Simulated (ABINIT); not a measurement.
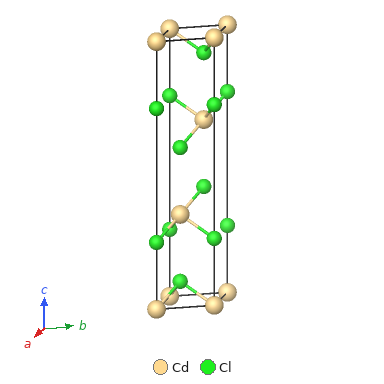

System: CdCl₂, space group R-3m (No. 166). The picture shows the conventional cell.

Input of the run:
```
ndtset 7
scalecart1 3*0.9795861087
scalecart2 3*0.9864848297
scalecart3 3*0.9932883884
scalecart4 3*1.0000000000
scalecart5 3*1.0066227096
scalecart6 3*1.0131594038
scalecart7 3*1.0196128224

pp_dirpath "./"
pseudos "Cd.upf, Cl.upf"

acell 6.2300267522 6.2300267522 6.2300267522 Angstrom
rprim
     0.3089874372     0.1783939801     0.9341853946
    -0.3089874372     0.1783939801     0.9341853946
     0.0000000000    -0.3567879601     0.9341853946
ntypat 2
znucl 48 17
natom 3
typat 1 2 2
xred
     0.0000000000     0.0000000000     0.0000000000
     0.7500000000     0.7500000000     0.7500000000
     0.2500000000     0.2500000000     0.2500000000

ecut 51.0

kptopt 1
ngkpt 8 8 8
nshiftk 1
shiftk 0.0 0.0 0.0

ixc -116133

nband 21
occopt 3
tsmear 0.05 eV

nstep 100
tolvrs 1.0e-10

iomode 3
prtwf 0
prtden 0
prteig 0
prtebands 0
```

Command:
```bash
mpirun --bind-to none -np 4 abinit run.abi > log 2>&1
```

How it was computed, with ABINIT 10.8.3: plane-wave DFT, no spin polarisation; energies at scaled volumes of the given cell, shape and fractions fixed, counted from the fit's minimum, third-order Birch-Murnaghan fit. Level: PBEsol.

k mesh 8×8×8; occupations Fermi–Dirac; smearing width 0.05 eV; potentials PseudoDojo NC SR PBEsol v0.4.1 standard; wave cutoff 1388 eV.

Describe the result: the energy and pressure against volume. The volume takes the values 23.41, 23.91, 24.41, 24.90, 25.40, 25.90, 26.40 Å³/atom.

A third-order Birch–Murnaghan fit gives V0 = 24.24 Å³/atom, B0 = 52.8 GPa and B′ = 4.8. The energy is 5.04 meV/atom at volume 23.41 Å³/atom and 26.74 meV/atom at 26.40 Å³/atom; the lowest computed point is at volume 24.41 Å³/atom (0.18 meV/atom), in a single well. The pressure falls from 1.98 GPa at volume 23.41 Å³/atom to −3.68 GPa at 26.40 Å³/atom, and changes sign near 24.23 Å³/atom.

```json
{"volume (Å³/atom)": "23.41", "energy (meV/atom)": "5.04", "pressure (GPa)": "1.98"}
{"volume (Å³/atom)": "23.91", "energy (meV/atom)": "0.78", "pressure (GPa)": "0.73"}
{"volume (Å³/atom)": "24.41", "energy (meV/atom)": "0.18", "pressure (GPa)": "-0.38"}
{"volume (Å³/atom)": "24.90", "energy (meV/atom)": "2.82", "pressure (GPa)": "-1.36"}
{"volume (Å³/atom)": "25.40", "energy (meV/atom)": "8.34", "pressure (GPa)": "-2.23"}
{"volume (Å³/atom)": "25.90", "energy (meV/atom)": "16.41", "pressure (GPa)": "-3.00"}
{"volume (Å³/atom)": "26.40", "energy (meV/atom)": "26.74", "pressure (GPa)": "-3.68"}
```

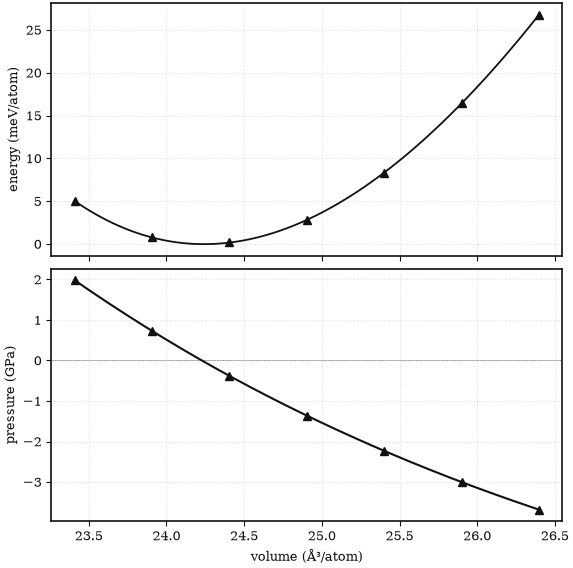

Keep in mind: pressures at fixed basis lie under the slope of the energies; shape and atomic fractions are frozen while scaling, which makes layered, chain and framework solids too stiff.

The PBEsol equation of state behind this (3 atoms in its input) took 35 min on 4 MPI ranks of Arm Neoverse V2. The host was shared, so the time is rough.
